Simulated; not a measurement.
AgBr

Input file:

```
crystal:
  lattice:
    - [0.0, 2.828329, 2.88605]
    - [2.828329, 0.0, 2.88605]
    - [2.828329, 2.828329, 0.0]
  atoms:
    - { symbol: Ag, position: [0.5, 0.5, 0.5] }
    - { symbol: Br, position: [0.0, 0.0, 0.0] }
kpoints:
  mp_grid: { grid: [7, 7, 7] }
scf:
  occupations: { method: fermi_dirac, width: 0.03 }
hamiltonian:
  xc: pbe
  pseudopotentials: { kind: paw }
output:
  forces: true
  stress: true
  eigenvalues: true
  efg: { contact_densities: true }
  write_density: true
  write_potential: true
  elf: true
  volumetric_format: npy
```

Launched as:

```sh
dft run input.yaml --threads 1 --pin off --max-ram 3072MiB --backend cpu --events-out ev --progress --plain --runs-dir out
```

Below, planes, directions and counts refer to the conventional cell (a = 4.00 Å, b = 4.00 Å, c = 5.77 Å, α = 90.00°, β = 90.00°, γ = 90.00°).

Space group I4/mmm; changed on purpose from its base cell (equal xx and yy strain of -2 %, PAW files); computed pressure about 4 GPa in this cell.

Computed with DFT, PBE, PAW with the program's default frozen-core files, scalar-relativistic.

The density is the valence pseudo-density of a PAW calculation; it isn't the true density close to the nuclei.

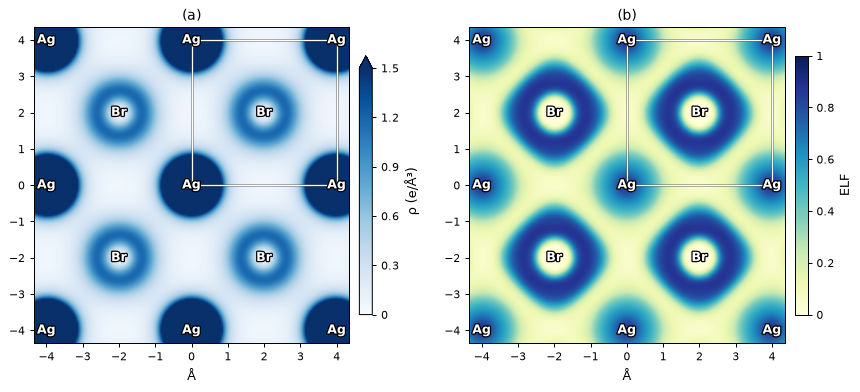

Figure 1. (a) valence charge density (pseudo); (b) electron localisation function on the (001) plane of the conventional cell.

Question: What do the fields say about this system?

Answer:
- The plane passes through Ag and Br nuclei.
- Ag–Br (2.83 Å): ρ at the midpoint is about 0.25 e/Å³; the ELF is about 0.20 at the midpoint.
- Between the atoms the lowest density in this plane is 0.06 e/Å³.
- The features right at Ag lie inside the PAW spheres, where the map follows smoothed inner orbitals and isn't to be read closely.

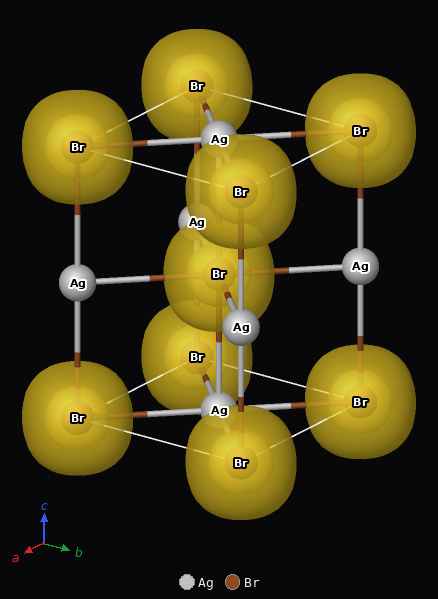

Figure 2. Isosurface of the ELF at 0.75 (yellow), seen at an oblique angle. Core shells and regions of very low density are left out. Sticks mark near contacts.

Question: Describe the localisation domains.

Answer: The ELF exceeds this value in two regions wrapped around Br (the valence shell of each), counted in one cell of 4 atoms. Regions shared between cells count once. Along the contacts the grid gives the following. Ag–Br (2.89 Å): the ELF is about 0.20 at the midpoint.

Cost: the run behind this (2 atoms in its input) took 3.5 s (wall time) on one thread of Intel Xeon Platinum 8375C (Ice Lake), with a peak memory of 0.41 GiB. The host was shared with other jobs. The program was a development build.
